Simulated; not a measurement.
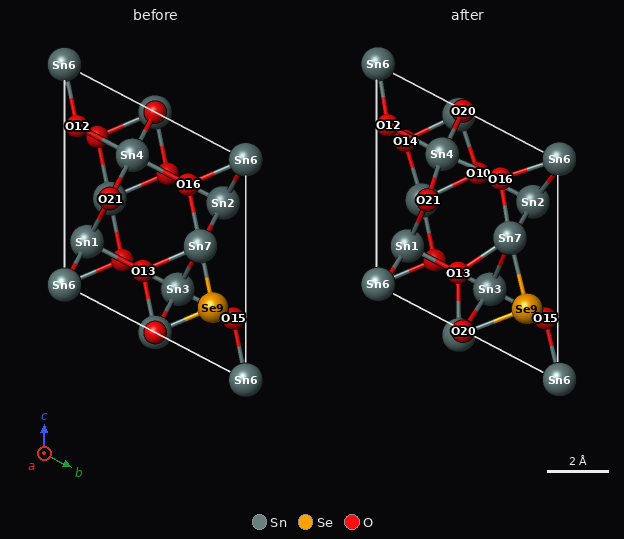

The structure of a defect cell of composition Sn₈SeO₁₅ before (left) and after (right) a relaxation, at one scale.

The picture is a ball-and-stick view of the cell of the calculation, seen along the a axis.

All numbers below come from an electronic-structure code, DFT PBEsol, scalar-relativistic, plane waves, PAW. Set-up: plane-wave cutoff 420 eV; k-point mesh 3 × 3 × 3; occupations gaussian; smearing width 0.02 eV; no spin polarisation; atoms relaxed in a fixed cell; force threshold 0.03 eV/Å; at most 40 steps.

> Describe what moved and what it gained.

The atom that moves furthest is a Sn atom (0.31 Å along +b). Largest moves by element: Sn 0.31 Å, O 0.20 Å, Se 0.08 Å. The cell doesn't change. Near-neighbour distances that change, for instance: Se–Sn 2.070 → 2.402 Å, Se–Sn 2.065 → 2.292 Å, O–Sn 2.065 → 1.885 Å, O–Sn 2.070 → 1.983 Å. Bond angles that change, for instance: Sn–O–Sn 101.7° → 122.9°, O–Sn–O 180.0° → 162.8°, O–Sn–O 101.7° → 114.6°. Over 6 accepted moves (7 points after the start) the energy falls by 4.674 eV per cell of the calculation. The largest force component goes from 9.3 to 0.0068 eV/Å. 1 step only repeated the SCF at the same geometry.

Limits of the set-up: the periodic images lie only 6.7 Å apart, so the values are limited by the cell's size.

The PBEsol relaxation behind this (24 atoms in its input) took 34 s of wall time on 8 threads of AMD EPYC 9B14 (Zen 4), with a peak memory of 1.7 GiB. Launch command: `dft run input.yaml --threads 8 --pin off --max-ram 16384MiB --backend cpu --events-out ev --progress --plain --runs-dir out`. The host was shared, and the program was a development build.
